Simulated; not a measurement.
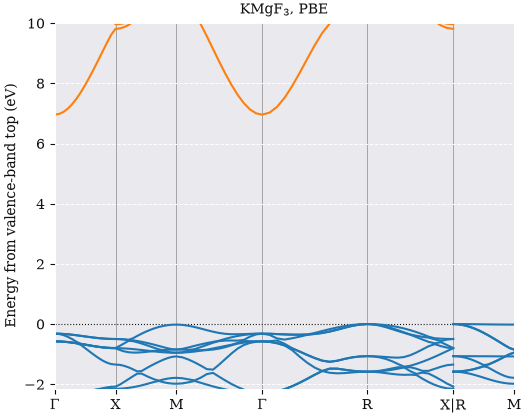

Band structure. Energies are counted from the top of the valence band.

Question: What lattice type does the k path imply?

Answer: A simple cubic lattice: the path Γ–X–M–Γ–R–X|R–M runs through the special points of its Brillouin zone.

System: KMgF3, space group Pm-3m (No. 221), 5 atoms in the cell.

```cif
data_structure
_symmetry_space_group_name_H-M 'P 1'
_symmetry_Int_Tables_number 1
_cell_length_a 4.0542
_cell_length_b 4.0542
_cell_length_c 4.0542
_cell_angle_alpha 90.000
_cell_angle_beta 90.000
_cell_angle_gamma 90.000
_cell_volume 66.64
loop_
_atom_site_label
_atom_site_type_symbol
_atom_site_fract_x
_atom_site_fract_y
_atom_site_fract_z
_atom_site_occupancy
K1 K 0.50000 0.50000 0.50000 1
Mg1 Mg 0.00000 0.00000 0.00000 1
F1 F 0.50000 0.00000 0.00000 1
F2 F 0.00000 0.50000 0.00000 1
F3 F 0.00000 0.00000 0.50000 1
```

DFT PBE, scalar-relativistic, plane waves, PAW, no spin polarisation, 6×6×6 k mesh, 420 eV cutoff, Gaussian smearing of 0.02 eV.

Question: Read off the fundamental gap and say whether it is direct.

Answer: The material is gapped. The gap along this path is 6.96 eV and indirect, from the valence-band top at R to the conduction-band bottom at Γ; the smallest direct gap is 7.28 eV, at Γ.

Question: How many bands meet at the valence-band top?

Answer: Three bands meet at the valence-band top at R: it is triply degenerate (spin aside).

Question: What are the direct gaps at X and Γ?

Answer: The direct gaps are 10.31 eV at X and 7.28 eV at Γ.

Timing: a run of the PBE single point behind this (5 atoms in its input) took 42 s of wall time on one thread of Intel Xeon Platinum 8259CL (Skylake/Cascade Lake). Command: `dft run input.yaml --threads 1 --pin off --max-ram 2560MiB --backend cpu --events-out ev --progress --plain --runs-dir out`. The host was shared with other jobs. The program was a development build.
